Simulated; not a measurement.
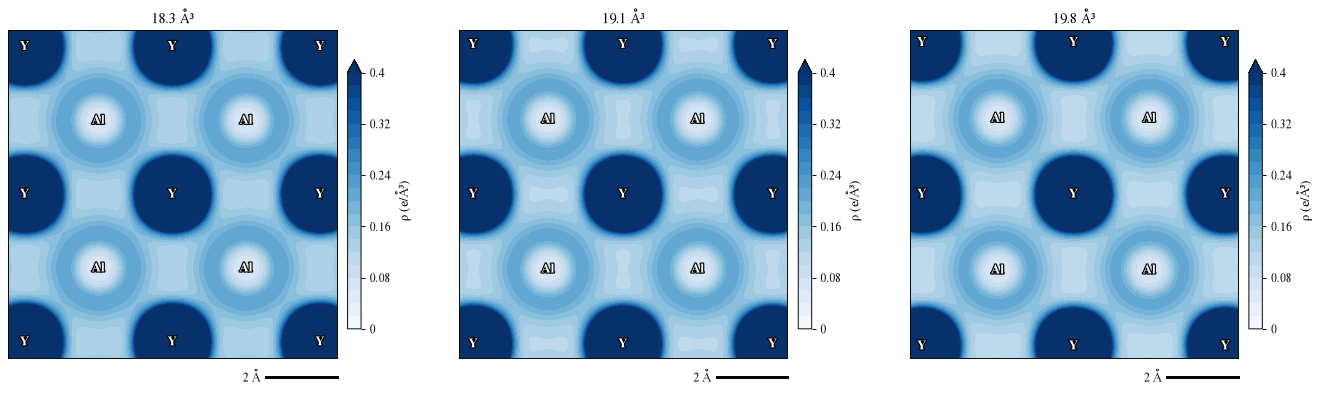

YAl3. The valence pseudo-density of cells scaled evenly to different volumes (given per atom above each panel), on the (010) plane of each (indices in the axes of the cell below), at one length scale and on one colour scale.

A structure from a database of computed crystals, not necessarily the ambient phase.

The calculation used Kohn-Sham DFT of a periodic cell, PBE, built-in PAW.

In a PAW calculation such maps are meaningful between the atoms, not at the nuclei.

The largest cell:

```cif
data_structure
_symmetry_space_group_name_H-M 'P 1'
_symmetry_Int_Tables_number 1
_cell_length_a 4.2958
_cell_length_b 4.2958
_cell_length_c 4.2958
_cell_angle_alpha 90.000
_cell_angle_beta 90.000
_cell_angle_gamma 90.000
_cell_volume 79.28
loop_
_atom_site_label
_atom_site_type_symbol
_atom_site_fract_x
_atom_site_fract_y
_atom_site_fract_z
_atom_site_occupancy
Y1 Y 0.00000 0.00000 0.00000 1
Al1 Al 0.50000 0.00000 0.50000 1
Al2 Al 0.50000 0.50000 0.00000 1
Al3 Al 0.00000 0.50000 0.50000 1
```

| volume (Å³/atom) | Y–Al contact in the plane (Å) | ρ at its midpoint (e/Å³) | pressure (GPa) | 
| --- | --- | --- | --- |
| 18.29 | 2.958 | 0.179 | 4.6 | 
| 18.68 | 2.978 | ? | ? | 
| 19.06 | 2.998 | 0.170 | 1.1 | 
| 19.82 | 3.038 | 0.161 | −1.6 | 

Estimate the missing row, and compare with the calculation.

Over the known rows ln ρ falls by 1.32 per Å of Y–Al distance (a least-squares line), which gives 0.174 e/Å³ at 2.978 Å; the calculation gives 0.174 e/Å³. For the pressure, a straight line in volume between the neighbouring rows gives 2.8 GPa; the calculation gives 2.7.

Timing: 4 timed runs behind this (PBE single point; inputs of 4 atoms) needed 1 to 1.1 s of wall time each, on 2 threads of Arm Neoverse V1. Launch command: `dft run input.yaml --threads 2 --pin off --max-ram 5120MiB --backend cpu --events-out ev --progress --plain --runs-dir out`. The hosts were shared, and the program was a development build.
